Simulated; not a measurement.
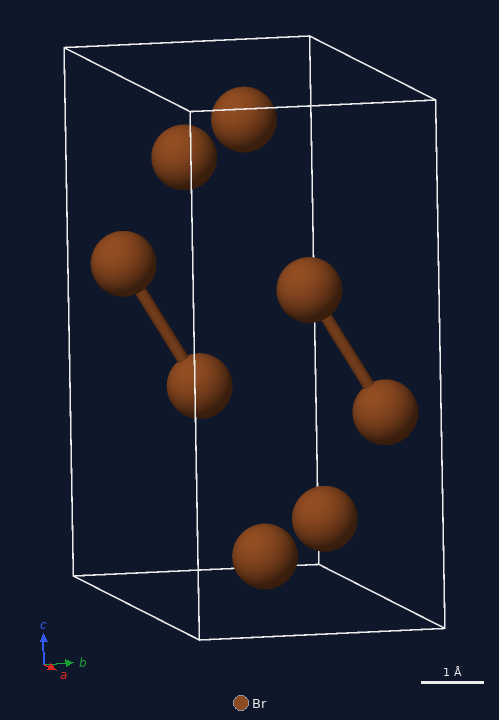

This ball-and-stick model is shown slightly off an axis. The frame is the conventional unit cell; atoms at its boundary are shown with their periodic copies.

Br, space group C2/c (No. 15), a = 6.99 Å, b = 4.15 Å, c = 8.59 Å, α = 90.00°, β = 93.43°, γ = 90.00°.

The calculation used DFT PBE+D3(BJ), scalar-relativistic, plane waves, PAW, with a basis cut at 420 eV, k-points about 0.23 Å⁻¹ apart, Gaussian smearing of 0.02 eV, no spin polarisation.

What does the calculation say: metal or gapped?

Answer. A semiconductor at this level, with a gap of 1.33 eV on the k-mesh (the true edges may lie between mesh points, so the gap can be somewhat smaller).

Its origin is a structure based on an entry of the Crystallography Open Database. Later steps of the study changed the cell or its atoms. The atoms were relaxed in a fixed cell with the program, DFT PBE+D3(BJ), scalar-relativistic, plane waves, PAW.

The PBE+D3(BJ) relaxation behind this (8 atoms in its input) took 37 s of wall time on one thread of Intel Xeon 6975P-C (Granite Rapids), with a peak memory of 0.68 GiB. The host was shared, so the time is rough. The program was a development build.
